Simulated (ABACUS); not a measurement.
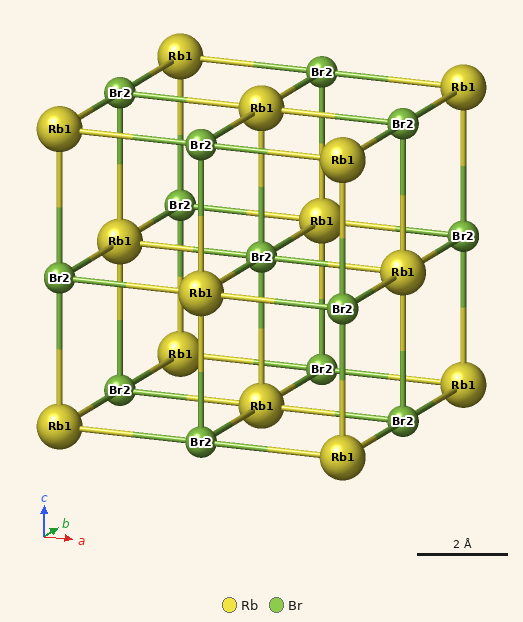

The input geometry (ball-and-stick view of the cell 4 times as large as that of the calculation, set on its symmetry axes, seen slightly off an axis; atoms are numbered from 1 in the order of the input).

**Geometry relaxation of RbBr (part 1 of 3)**

- system: RbBr (2 atoms in the cell)
- method: Kohn-Sham DFT of a periodic cell, LDA, GBRV ultrasoft 1.5 LDA, no spin polarisation (ABACUS 3.10.1)

The structure derives from an entry of the Crystallography Open Database.

### Output
```
ABACUS v3.10.1

               Atomic-orbital Based Ab-initio Computation at UStc

 ------------------------------------------------------------------------------------

 READING GENERAL INFORMATION
                           global_out_dir = OUT.RbBr/
                           global_in_card = INPUT
                               pseudo_dir = ./
                              orbital_dir =
                                    DSIZE = 4
                                    GSIZE = 1

 READING UNITCELL INFORMATION
                                    ntype = 2
                  lattice constant (Bohr) = 1.88973
              lattice constant (Angstrom) = 1

 READING ATOM TYPE 1
                               atom label = Rb
                      L=0, number of zeta = 1
                      L=1, number of zeta = 1
                      L=2, number of zeta = 1
             number of atom for this type = 1

 READING ATOM TYPE 2
                               atom label = Br
                      L=0, number of zeta = 1
                      L=1, number of zeta = 1
                      L=2, number of zeta = 1
             number of atom for this type = 1

                        TOTAL ATOM NUMBER = 2
DIRECT COORDINATES
    atom                   x                   y                   z     mag                  vx                  vy                  vz
taud_Rb1            0.0000000000        0.0000000000        0.0000000000  0.0000        0.0000000000        0.0000000000        0.0000000000
taud_Br1            0.5000000000        0.5000000000        0.5000000000  0.0000        0.0000000000        0.0000000000        0.0000000000

                          Volume (Bohr^3) = 543.211
                             Volume (A^3) = 80.4955

 Lattice vectors: (Cartesian coordinate: in unit of a_0)
                   +0              +3.427              +3.427
               +3.427                  +0              +3.427
               +3.427              +3.427                  +0
 Reciprocal vectors: (Cartesian coordinate: in unit of 2 pi/a_0)
              -0.1459             +0.1459             +0.1459
              +0.1459             -0.1459             +0.1459
              +0.1459             +0.1459             -0.1459
 The esolver type has been set to : ksdft_pw

                PAO radial cut off (Bohr) = 10

 Read in pseudopotential file is rb_lda_v1.uspp.F.UPF
                     pseudopotential type = US
          exchange-correlation functional = PZ
                 nonlocal core correction = 1
                        valence electrons = 9
                                     lmax = 2
                           number of zeta = 4
                     number of projectors = 6
                           L of projector = 0
                           L of projector = 0
                           L of projector = 1
                           L of projector = 1
                           L of projector = 2
                           L of projector = 2
                PAO radial cut off (Bohr) = 10

 Read in pseudopotential file is br_lda_v1.4.uspp.F.UPF
                     pseudopotential type = US
          exchange-correlation functional = PZ
                 nonlocal core correction = 1
                        valence electrons = 7
                                     lmax = 2
                           number of zeta = 2
                     number of projectors = 6
                           L of projector = 0
                           L of projector = 0
                           L of projector = 1
                           L of projector = 1
                           L of projector = 2
                           L of projector = 2
     initial pseudo atomic orbital number = 14

 SETUP THE ELECTRONS NUMBER
            electron number of element Rb = 9
      total electron number of element Rb = 9
            electron number of element Br = 7
      total electron number of element Br = 7
            AUTOSET number of electrons:  = 16
                           occupied bands = 8
                                   NBANDS = 12
                                   NLOCAL = 18

%%%%%%%%%%%%%%%%%%%%%%%%%%%%%%%%%%%%%%%%%%%%%%%%%%%%%%%%%%%%%%%%%%%%%%%%%%%%%%%%%%%%%%%%%%%%%%%%%%%%%%%%%%
 Warning: the number of valence electrons in pseudopotential > 1 for Rb: [Kr] 5s1
 Pseudopotentials with additional electrons can yield (more) accurate outcomes, but may be less efficient.
 If you're confident that your chosen pseudopotential is appropriate, you can safely ignore this warning.
%%%%%%%%%%%%%%%%%%%%%%%%%%%%%%%%%%%%%%%%%%%%%%%%%%%%%%%%%%%%%%%%%%%%%%%%%%%%%%%%%%%%%%%%%%%%%%%%%%%%%%%%%%

 SETUP THE PLANE WAVE BASIS
 energy cutoff for charge/potential (unit:Ry) = 160
            fft grid for charge/potential = [ 40, 40, 40 ]
                        fft grid division = [ 1, 1, 1 ]
        big fft grid for charge/potential = [ 54, 54, 54 ]
                                     nbxx = 157464
                                     nrxx = 64000

 SETUP PLANE WAVES FOR CHARGE/POTENTIAL
                    number of plane waves = 18499
                         number of sticks = 925

 PARALLEL PW FOR CHARGE/POTENTIAL
     PROC   COLUMNS(POT)             PW
        1            925          18499
 --------------- sum -------------------
        1            925          18499
                            number of |g| = 228
                                  max |g| = 14.3899
                                  min |g| = 0

 energy cutoff for dense charge/potential (unit:Ry) = 320
      fft grid for dense charge/potential = [ 54, 54, 54 ]
                                     nrxx = 157464

 SETUP PLANE WAVES FOR dense CHARGE/POTENTIAL
                    number of plane waves = 52345
                         number of sticks = 1843

 PARALLEL PW FOR dense CHARGE/POTENTIAL
     PROC   COLUMNS(POT)             PW
        1           1843          52345
 --------------- sum -------------------
        1           1843          52345
                            number of |g| = 456
                                  max |g| = 28.865
                                  min |g| = 0

----------- Double Check Mixing Parameters Begin ------------
mixing_type: broyden
mixing_beta: 0.7
mixing_gg0: 1
mixing_gg0_min: 0.1
mixing_ndim: 8
----------- Double Check Mixing Parameters End ------------

 LATTICE VECTORS: (CARTESIAN COORDINATE: IN UNIT OF A0)
                   +0              +3.427              +3.427
               +3.427                  +0              +3.427
               +3.427              +3.427                  +0
                       right hand lattice = 1
                                   NORM_A = 4.84651
                                   NORM_B = 4.84651
                                   NORM_C = 4.84651
                           ALPHA (DEGREE) = 60
                           BETA  (DEGREE) = 60
                           GAMMA (DEGREE) = 60

 The lattice vectors have been changed (STRU_SIMPLE.cif)

(for optimal symmetric configuration:)
                             BRAVAIS TYPE = 3
                     BRAVAIS LATTICE NAME = 03. Cubic F (face-centered)
                                    ibrav = 3
                                    IBRAV = 3
                                  BRAVAIS = FACE CENTERED CUBIC
                       LATTICE CONSTANT A = 6.854
Original cell was already a primitive cell.
                        ROTATION MATRICES = 48
              PURE POINT GROUP OPERATIONS = 48
                   SPACE GROUP OPERATIONS = 48
                              POINT GROUP = O_h
               POINT GROUP IN SPACE GROUP = O_h

 SETUP K-POINTS
                                    nspin = 1
                   Input type of k points = Monkhorst-Pack(Gamma)
                                   nkstot = 216
                       right hand lattice = 1
(for reciprocal lattice: )
                             BRAVAIS TYPE = 2
                     BRAVAIS LATTICE NAME = 02. Cubic I (body-centered)
                                    ibrav = 2
                       right hand lattice = 1
(for k-lattice: )
                             BRAVAIS TYPE = 2
                     BRAVAIS LATTICE NAME = 02. Cubic I (body-centered)
                                    ibrav = 2
                       right hand lattice = 1
                        ROTATION MATRICES = 48
                               nkstot_ibz = 16
K-POINTS REDUCTION ACCORDING TO SYMMETRY
     IBZ    DIRECT_X    DIRECT_Y    DIRECT_Z  WEIGHT  ibz2bz
       1  0.00000000  0.00000000  0.00000000  0.0046       0
       2  0.16666667  0.16666667  0.16666667  0.0370       1
       3  0.33333333  0.33333333  0.33333333  0.0370       2
       4  0.50000000  0.50000000  0.50000000  0.0185       3
       5  0.16666667  0.16666667  0.00000000  0.0278       7
       6  0.33333333  0.33333333  0.16666667  0.1111       8
       7  0.50000000  0.50000000  0.33333333  0.1111       9
       8  0.50000000  0.33333333  0.33333333  0.1111      10
       9  0.33333333  0.16666667  0.16666667  0.0556      11
      10  0.33333333  0.33333333  0.00000000  0.0278      14
      11  0.50000000  0.50000000  0.16666667  0.1111      15
      12 -0.33333333  0.33333333  0.33333333  0.0556      16
      13  0.50000000  0.50000000  0.00000000  0.0139      21
      14  0.50000000  0.33333333  0.16666667  0.1111      51
      15  0.50000000  0.33333333 -0.33333333  0.1111      52
      16  0.50000000  0.33333333 -0.16666667  0.0556      58

                               nkstot now = 16
[... K-POINTS DIRECT COORDINATES: 16 rows ...]

           k-point number in this process = 4
       minimum distributed K point number = 4
[... stars of the k points ...]

[... K-POINTS CARTESIAN COORDINATES: 4 rows ...]

[... K-POINTS DIRECT COORDINATES: 4 rows ...]

 SETUP PLANE WAVES FOR WAVE FUNCTIONS
     energy cutoff for wavefunc (unit:Ry) = 40
              fft grid for wave functions = [ 40, 40, 40 ]
                    number of plane waves = 2741
                         number of sticks = 253

 PARALLEL PW FOR WAVE FUNCTIONS
     PROC   COLUMNS(POT)             PW
        1            253           2741
 --------------- sum -------------------
        1            253           2741

 SETUP NONLOCAL PSEUDOPOTENTIALS IN PLANE WAVE BASIS
 Rb non-local projectors:
 projector 1 L=0
 projector 2 L=0
 projector 3 L=1
 projector 4 L=1
 projector 5 L=2
 projector 6 L=2
 Br non-local projectors:
 projector 1 L=0
 projector 2 L=0
 projector 3 L=1
 projector 4 L=1
 projector 5 L=2
 projector 6 L=2
      TOTAL NUMBER OF NONLOCAL PROJECTORS = 36

 Init Non-Local PseudoPotential table :
 Init Non-Local-Pseudopotential done.

                                     npwx = 2332

 Make real space PAO into reciprocal space.
       max mesh points in Pseudopotential = 703
     dq(describe PAO in reciprocal space) = 0.01
                                    max q = 1272

 number of pseudo atomic orbitals for Rb is 4
WARNING: norm of atomic wavefunction # 3 of atomic type Rb is 0.995612, renormalized
WARNING: norm of atomic wavefunction # 4 of atomic type Rb is 0.976996, renormalized

 number of pseudo atomic orbitals for Br is 2
WARNING: norm of atomic wavefunction # 2 of atomic type Br is 0.999998, renormalized

 -------------------------------------------
 STEP OF RELAXATION : 1
 -------------------------------------------
                                 init_chg = atomic

 PW ALGORITHM --------------- ION=   1  ELEC=   1--------------------------------

 Notice: Threshold on eigenvalues was too large.
 hsover_error=0.16 > DRHO=0.0648089
 Origin diag ethr = 0.01
 New diag ethr = 0.000405055

 Density error is 0.0675148123428
                          Error Threshold = 0.00040505531843
----------------------------------------------------------
     Energy           Rydberg                 eV
----------------------------------------------------------
 E_KohnSham     -100.0673498821      -1361.4861421558
 E_Harris       -100.9078416788      -1372.9216197130
 E_Fermi        0.1971979082         2.6830151847
----------------------------------------------------------

 PW ALGORITHM --------------- ION=   1  ELEC=   2--------------------------------

 Density error is 0.00328926248336
                          Error Threshold = 0.000421967577142
----------------------------------------------------------
     Energy           Rydberg                 eV
----------------------------------------------------------
 E_KohnSham     -100.0788081578      -1361.6420399949
 E_Harris       -100.2062910947      -1363.3765343342
 E_Fermi        0.1495258106         2.0344030224
----------------------------------------------------------

 PW ALGORITHM --------------- ION=   1  ELEC=   3--------------------------------

 Density error is 0.000394949025512
                          Error Threshold = 2.0557890521e-05
----------------------------------------------------------
     Energy           Rydberg                 eV
----------------------------------------------------------
 E_KohnSham     -100.0789151978      -1361.6434963485
 E_Harris       -100.0987620600      -1361.9135267626
 E_Fermi        0.2235186937         3.0411278434
----------------------------------------------------------

 PW ALGORITHM --------------- ION=   1  ELEC=   4--------------------------------

 Density error is 1.9288869418e-05
                          Error Threshold = 2.46843140945e-06
----------------------------------------------------------
     Energy           Rydberg                 eV
----------------------------------------------------------
 E_KohnSham     -100.0789550680      -1361.6440388108
 E_Harris       -100.0878338352      -1361.7648406356
 E_Fermi        0.2226503555         3.0293134965
----------------------------------------------------------

 PW ALGORITHM --------------- ION=   1  ELEC=   5--------------------------------

 Density error is 3.45678932747e-07
                          Error Threshold = 1.20555433862e-07
----------------------------------------------------------
     Energy           Rydberg                 eV
----------------------------------------------------------
 E_KohnSham     -100.0789587201      -1361.6440884997
 E_Harris       -100.0799096530      -1361.6570266054
 E_Fermi        0.2224727582         3.0268971609
----------------------------------------------------------

 PW ALGORITHM --------------- ION=   1  ELEC=   6--------------------------------

 Density error is 2.17792681733e-08
                          Error Threshold = 2.16049332967e-09
----------------------------------------------------------
     Energy           Rydberg                 eV
----------------------------------------------------------
 E_KohnSham     -100.0789588152      -1361.6440897937
 E_Harris       -100.0793589246      -1361.6495335611
 E_Fermi        0.2224293669         3.0263067926
----------------------------------------------------------

 PW ALGORITHM --------------- ION=   1  ELEC=   7--------------------------------

 Density error is 4.42718292771e-10
                          Error Threshold = 1.36120426083e-10
----------------------------------------------------------
     Energy           Rydberg                 eV
----------------------------------------------------------
 E_KohnSham     -100.0789588211      -1361.6440898738
 E_KS(sigma->0) -100.0789588211      -1361.6440898738
 E_Harris       -100.0789844051      -1361.6444379622
 E_band         -8.1447919663        -110.8155797657
 E_one_elec     -19.2245980887       -261.5640757656
 E_Hartree      14.6834167357        199.7781337135
 E_xc           -38.9188723229       -529.5184233265
 E_Ewald        -56.6189051451       -770.3397244953
 E_entropy(-TS) 0.0000000000         0.0000000000
 E_descf        0.0000000000         0.0000000000
 E_exx          0.0000000000         0.0000000000
 E_Fermi        0.2224191022         3.0261671338
----------------------------------------------------------

 charge density convergence is achieved
 final etot is -1361.6440899 eV
 EFERMI = 3.0261671338 eV

 STATE ENERGY(eV) AND OCCUPATIONS    NSPIN == 1
[... levels at 4 further k points ...]

------------------------------------------------------------------------------------------
 TOTAL-FORCE (eV/Angstrom)
------------------------------------------------------------------------------------------
                       Rb1         0.0000000000         0.0000000000         0.0000000000
                       Br1         0.0000000000         0.0000000000         0.0000000000
------------------------------------------------------------------------------------------

----------------------------------------------------------------
 TOTAL-STRESS (KBAR)
----------------------------------------------------------------
       -12.6501760105        -0.0000000000         0.0000000000
        -0.0000000000       -12.6501760105        -0.0000000000
         0.0000000000         0.0000000000       -12.6501760105
----------------------------------------------------------------
 TOTAL-PRESSURE: -12.650176 KBAR

 Largest gradient in force is 0.000000 eV/A.
 Threshold is 0.005000 eV/A.

 Largest gradient in stress is 12.650176 kbar.
 Threshold is 1.000000 kbar.
```

Time and hardware: the LDA cell relaxation behind this (2 atoms in its input) needed 2.4 min (wall time) on 4 MPI ranks of AMD EPYC 7R43 (Zen 3). The host was shared with other jobs.
